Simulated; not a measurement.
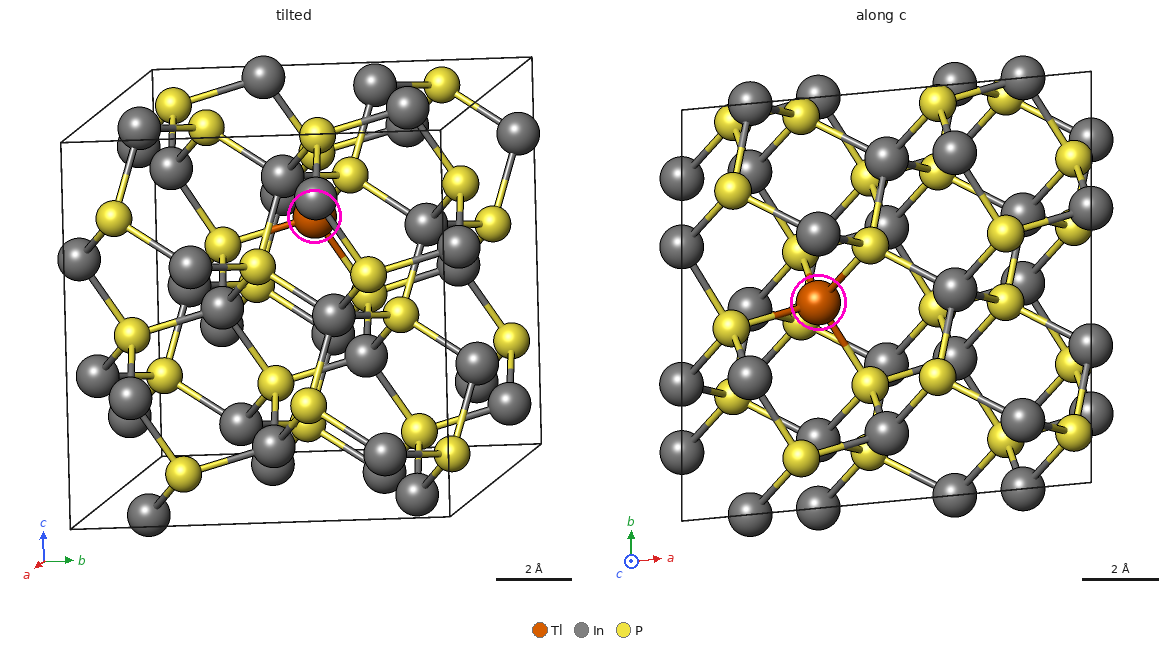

Structure drawing (ball-and-stick), viewed slightly off an axis and along the c axis. The simulation cell is drawn as a box.

The composition is TlIn₂₃P₂₄.

> Give the coordination environment of In.

Four P in a tetrahedral arrangement at about 2.6 Å.

> What sits at the ringed site, and what is around it?

It is the only thallium atom in the cell, bonded to four P in a tetrahedral arrangement at about 2.6 Å.

> What do the bonds build: molecules, chains, layers or a framework?

The bonds build a three-dimensional framework.

The structure comes from a structure listed in the Materials Project, repeated into a supercell with a point defect put in. Earlier steps of the study may have refined or changed the cell and positions. It was set up as input for a calculation with the program.
